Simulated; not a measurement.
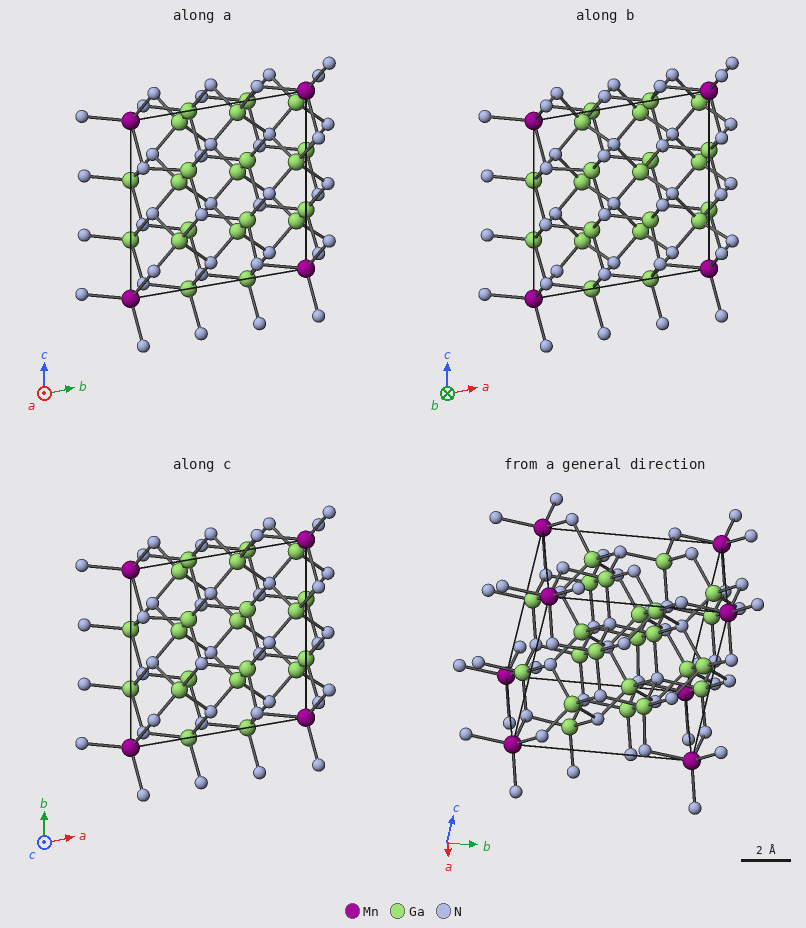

Ball-and-stick representation of a periodic structure, projected along the a axis, along the b axis, along the c axis and from a general direction. The outline marks the simulation cell. Some neighbours outside the box are added.

Lattice: a = 7.567 Å, b = 7.567 Å, c = 7.567 Å, α = 78.24°, β = 78.24°, γ = 78.24°.

The composition is MnGa$_{17}$N$_{18}$.

**What does the coordination shell of Ga look like?**

Each Ga has four N in a tetrahedral arrangement at about 1.9 to 2.0 Å.

**How is Mn coordinated?**

Four N in a tetrahedral arrangement at about 2.1 Å.

**Is the bonded network molecular, chain-like, layered or three-dimensional?**

The bonds build a three-dimensional framework.

Its origin is a structure listed in the Materials Project, repeated into a supercell with a point defect put in. The atoms were relaxed in a fixed cell with DFT r2SCAN, scalar-relativistic, plane waves, PAW.

Timing: the r2SCAN relaxation behind this (36 atoms in its input) took 2.9 min of wall time on 8 threads of Intel Xeon at 2.5 GHz (Skylake/Cascade Lake), with a peak memory of 4.3 GiB. The host was shared with other jobs. The program was a development build.
